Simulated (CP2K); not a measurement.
## Energy of LaAg along an even scaling of the cell

System: LaAg (Pm-3m, 2 atoms in the cell).
Method: Kohn-Sham DFT of a periodic cell, r2SCAN, GTH-SCAN with UZH-TZVP basis, no spin polarisation (CP2K 2026.2).

The 6 runs differ only in the geometry, by an even scaling of the cell at fixed fractional positions. The structure derives from an entry of the Crystallography Open Database.

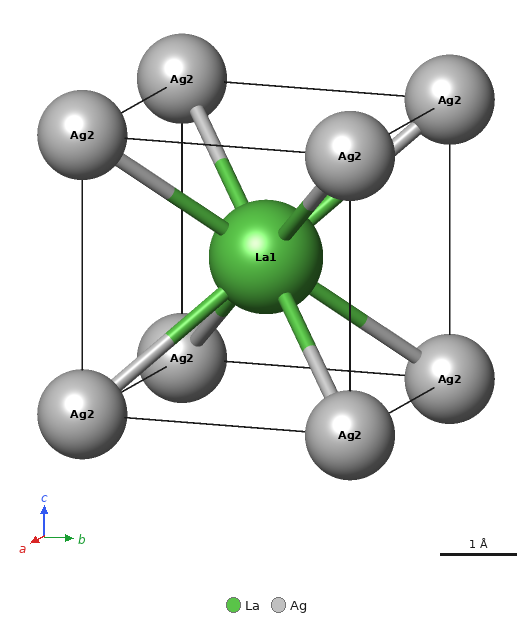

Figure 1. The structure of run 4 (ball-and-stick view of the cell of the calculation, seen slightly off an axis; atoms are numbered from 1 in the order of the input). An atom can appear more than once, as a periodic image.

## Input of run 4
```
&GLOBAL
  PROJECT laag_eos
  RUN_TYPE ENERGY_FORCE
  PRINT_LEVEL LOW
&END GLOBAL
&FORCE_EVAL
  METHOD QS
  STRESS_TENSOR ANALYTICAL
  &DFT
    BASIS_SET_FILE_NAME BASIS_MOLOPT_UCL
    BASIS_SET_FILE_NAME BASIS_MOLOPT_UZH
    POTENTIAL_FILE_NAME POTENTIAL_UZH
    WFN_RESTART_FILE_NAME previous-RESTART.kp
    &MGRID
      CUTOFF 675
      REL_CUTOFF 60
      NGRIDS 4
    &END MGRID
    &QS
      METHOD GPW
      EPS_DEFAULT 1.0E-9
    &END QS
    &KPOINTS
      SCHEME MONKHORST-PACK 7 7 7
      GAMMA_CENTERED T
      SYMMETRY T
      SYMMETRY_BACKEND SPGLIB
    &END KPOINTS
    &SCF
      SCF_GUESS RESTART
      EPS_SCF 1.0E-6
      MAX_SCF 100
      ADDED_MOS 18
      CHOLESKY OFF
      EPS_EIGVAL 1.0E-7
      &DIAGONALIZATION ON
        ALGORITHM STANDARD
      &END DIAGONALIZATION
      &MIXING ON
        METHOD BROYDEN_MIXING
        ALPHA 0.4
        BETA 1.5
        NBUFFER 8
      &END MIXING
      &SMEAR ON
        METHOD FERMI_DIRAC
        ELECTRONIC_TEMPERATURE [K] 580.226
      &END SMEAR
    &END SCF
    &XC
      &XC_FUNCTIONAL
        &MGGA_X_R2SCAN
        &END MGGA_X_R2SCAN
        &MGGA_C_R2SCAN
        &END MGGA_C_R2SCAN
      &END XC_FUNCTIONAL
    &END XC
    &PRINT
      &KPOINTS ON
      &END KPOINTS
      &MULLIKEN ON
      &END MULLIKEN
      &MO ON
        ENERGIES T
        OCCUPATION_NUMBERS T
        &EACH
          QS_SCF 0
        &END EACH
        ADD_LAST NUMERIC
      &END MO
    &END PRINT
  &END DFT
  &SUBSYS
    &CELL
      A 3.7849013879 0.0000000000 0.0000000000
      B 0.0000000000 3.7849013879 0.0000000000
      C 0.0000000000 0.0000000000 3.7849013879
      PERIODIC XYZ
    &END CELL
    &COORD
      La  1.8924506940 1.8924506940 1.8924506940
      Ag  0.0000000000 0.0000000000 0.0000000000
    &END COORD
    &KIND La
      BASIS_SET TZVP-MOLOPT-SR-GTH-q11
      POTENTIAL GTH-SCAN-q11
    &END KIND
    &KIND Ag
      BASIS_SET TZVP-MOLOPT-SCAN-GTH-q11
      POTENTIAL GTH-SCAN-q11
    &END KIND
    &PRINT
      &ATOMIC_COORDINATES ON
      &END ATOMIC_COORDINATES
      &CELL ON
      &END CELL
    &END PRINT
  &END SUBSYS
  &PRINT
    &FORCES ON
    &END FORCES
    &STRESS_TENSOR ON
    &END STRESS_TENSOR
  &END PRINT
&END FORCE_EVAL
```

Command:
```bash
OMP_NUM_THREADS=1 cp2k.psmp -i laag_eos.inp -o laag_eos.out
```

Lattice vectors (Å) and fractional positions of run 4:
```
   3.784901    0.000000    0.000000
   0.000000    3.784901    0.000000
   0.000000    0.000000    3.784901
La  0.500000  0.500000  0.500000
Ag  0.000000  0.000000  0.000000
```

Run 3 differs from it as follows:
```diff
-      A 3.7849013879 0.0000000000 0.0000000000
-      B 0.0000000000 3.7849013879 0.0000000000
-      C 0.0000000000 0.0000000000 3.7849013879
+      A 3.7347643403 0.0000000000 0.0000000000
+      B 0.0000000000 3.7347643403 0.0000000000
+      C 0.0000000000 0.0000000000 3.7347643403
-      La  1.8924506940 1.8924506940 1.8924506940
+      La  1.8673821701 1.8673821701 1.8673821701
```

## Results, with one run withheld

| run | volume per atom (Å³) | free energy per atom, from the lowest run given (meV) | pressure (GPa) |
| --- | --- | --- | --- |
| 1 | 24.984 | 47.01 | 6.54 |
| 2 | 25.516 | 28.13 | 4.88 |
| 3 | 26.047 | ? | ? |
| 4 | 27.110 | 0.85 | 0.81 |
| 5 | 27.642 | 0.00 | −0.28 |
| 6 | 28.173 | 2.62 | −1.28 |

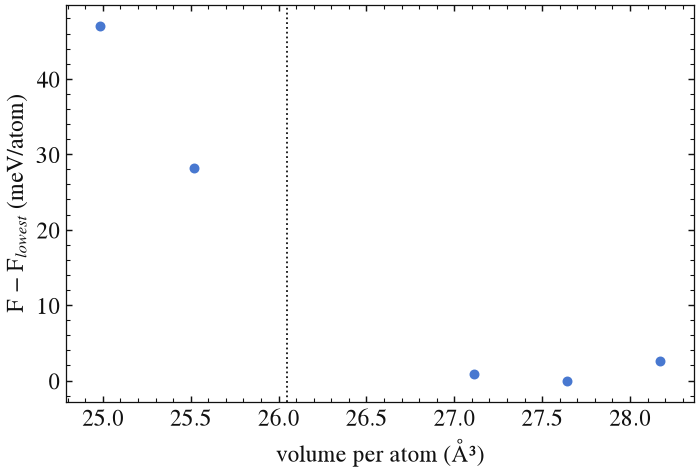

Figure 2. Free energy per atom of the runs given; the dotted line marks run 3.

What should run 3 give?

A cubic polynomial in V^(−2/3) (the Birch–Murnaghan form), fitted to the 5 runs given, misses them by under 0.01 meV per atom. With x = V^(−2/3) − 0.11212 Å⁻², it reads F = 4.8362 + 4216.7 x + 8.9716e+05 x² + 7.9702e+05 x³ (meV per atom). At run 3 it gives 14.49 meV per atom, and the run itself gives 14.48. The slope of the fit gives a pressure −dF/dV of 3.38 GPa there, and the run prints 3.38 GPa. The fit has its minimum at 27.499 Å³ per atom, where V d²F/dV² gives 55.6 GPa: the bulk modulus at this level, since symmetry fixes the shape and the positions.

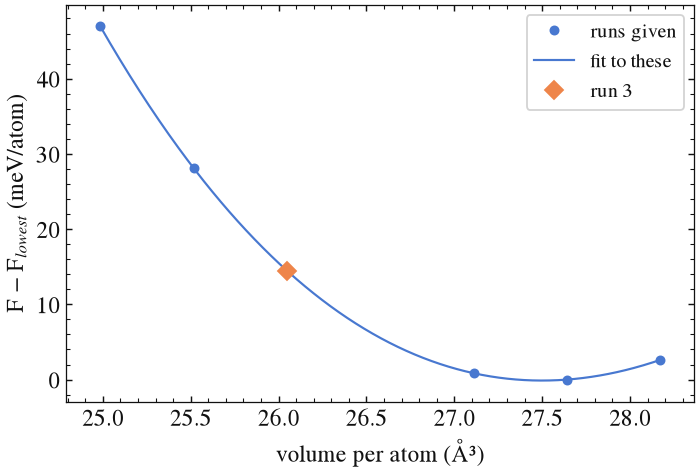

Figure 3. The fit and the withheld run.

## Some lines of the output (run 3)
```
[...]
 CELL| Volume [angstrom^3]:                                            52.094228
 CELL_REF| Volume [angstrom^3]:                                        52.094228
                        Smear method:                                FERMI_DIRAC
  Step     Update method      Time    Convergence         Total energy    Change
  Fermi energy:                                                 0.34984945620777
  Total energy:                                               -68.27322115780669
  Total energy (extrapolated to T->0):                        -68.27295220025994
 MO| E(Fermi):            0.349849 a.u.          9.519888 eV
 MO| Band gap:            0.000000 a.u.          0.000000 eV
```

Cost: 6 timed runs behind this (r2SCAN single point; inputs of 2 atoms) took 2.9 to 4.2 min of wall time each (median 3.7 min), on one thread of Arm Neoverse V2. The hosts were shared, so the times are rough.
